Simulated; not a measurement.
The calculation's input:

```
crystal:
  lattice:
    - [0.0, -3.1713456453, 0.0]
    - [0.0, 0.0, -3.1713456453]
    - [10.5140369359, 0.0, 0.0]
  atoms:
    - { symbol: Ti, position: [1.0, 0.0, 0.8294665513] }
    - { symbol: Ti, position: [1.0, 0.0, 0.226207182] }
    - { symbol: Ti, position: [1.0, 0.0, 0.5278368666] }
    - { symbol: Al, position: [0.5, 0.5, 0.0753923397] }
    - { symbol: Al, position: [0.5, 0.5, 0.3770220243] }
    - { symbol: Al, position: [0.5, 0.5, 0.678651709] }
basis:
  ecutwfc: 500
kpoints:
  mp_grid: { grid: [19, 19, 7] }
hamiltonian:
  xc: r2scan
scf:
  occupations: { method: gaussian, width: 0.15 }
output:
  forces: true
  stress: true
  eigenvalues: true
  write_density: true
  write_potential: true
  elf: true
  volumetric_format: npy
```

Run with:

```sh
dft run input.yaml --threads 2 --pin off --max-ram 5120MiB --backend cpu --events-out ev --progress --plain --runs-dir out
```

Below, planes, directions and counts refer to the conventional cell (a = 3.17 Å, b = 3.17 Å, c = 10.51 Å, α = 90.00°, β = 90.00°, γ = 90.00°).

Space group P4mm; a cell that goes back to a database of computed crystals (as listed there, or changed since), not necessarily the ambient phase; not relaxed (largest force 1.2 eV/Å); computed pressure about −5 GPa in this cell; computed without spin polarisation.

Method: DFT r2SCAN, scalar-relativistic, plane waves, PAW.

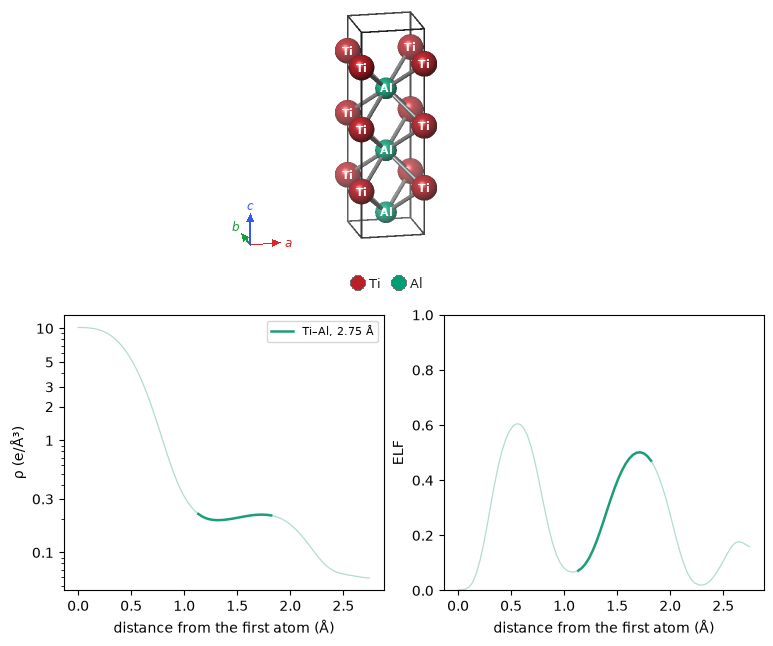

TiAl. Valence pseudo-density and electron localisation function along straight lines between neighbouring atoms. Thin, pale parts lie inside the atomic spheres. The structure is drawn too.

The density is the valence pseudo-density of a PAW calculation; it isn't the true density close to the nuclei.

### What can be read from the curves?

Ti–Al (2.75 Å): ρ at the midpoint is about 0.2 e/Å³; the ELF is about 0.25 at the midpoint (no shared electron pair shows on this line).

Cost: the r2SCAN single point behind this (6 atoms in its input) took 1.9 min of wall time on 2 threads of Intel Xeon Platinum 8259CL (Skylake/Cascade Lake), with a peak memory of 1 GiB. The host was shared with other jobs. The program was a development build.
